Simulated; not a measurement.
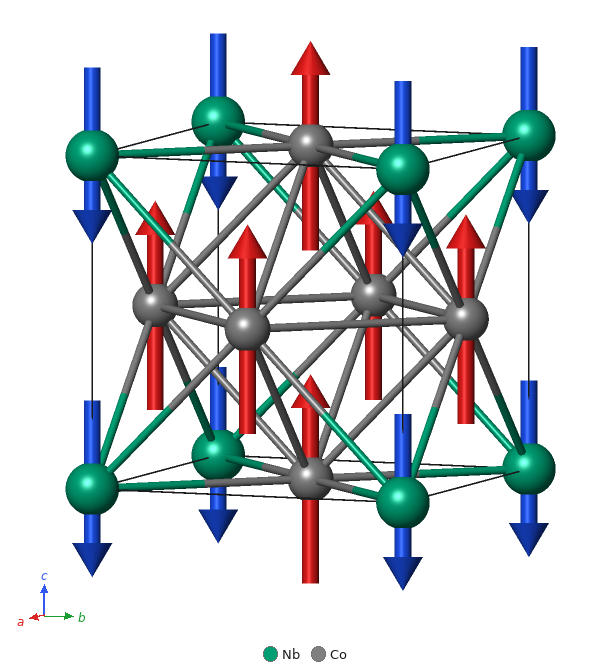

Ball-and-stick drawing of the structure, looking slightly off an axis. The frame is the simulation cell; atoms at its boundary are shown with their periodic copies. Arrows are the site magnetic moments above 0.25 μB; longer means larger, and red and blue are up and down (without spin-orbit coupling the axis itself is arbitrary).

This is the state reached for NbCo3. Results below were computed with DFT PBEsol, scalar-relativistic, plane waves, PAW; the settings were E_cut = 420 eV, a 12×12×12 k-point grid, Gaussian smearing of 0.1 eV, collinear spins.

> What is the magnetic arrangement?

Ferrimagnetic (within this cell). Site moments: 1 Nb −0.3 μB and 3 Co +0.8 μB. The net spin moment of the whole cell is 1.8 μB, including what lies between the atoms and on sites without an arrow.

Origin of the cell: a structure as deposited in the Crystallography Open Database, with elements exchanged, so it need not be a known form of the compound. The cell was then strained or its atoms displaced on purpose. A calculation with the program used it as input.

At this level of theory the cell isn't at rest (stretched, at -30 GPa), so its distances can differ from those at equilibrium, the more so the softer the solid, and its magnetic state may change on relaxation.

The PBEsol single point behind this (4 atoms in its input) took 24 s on one thread (processor not recorded). The program was a development build.
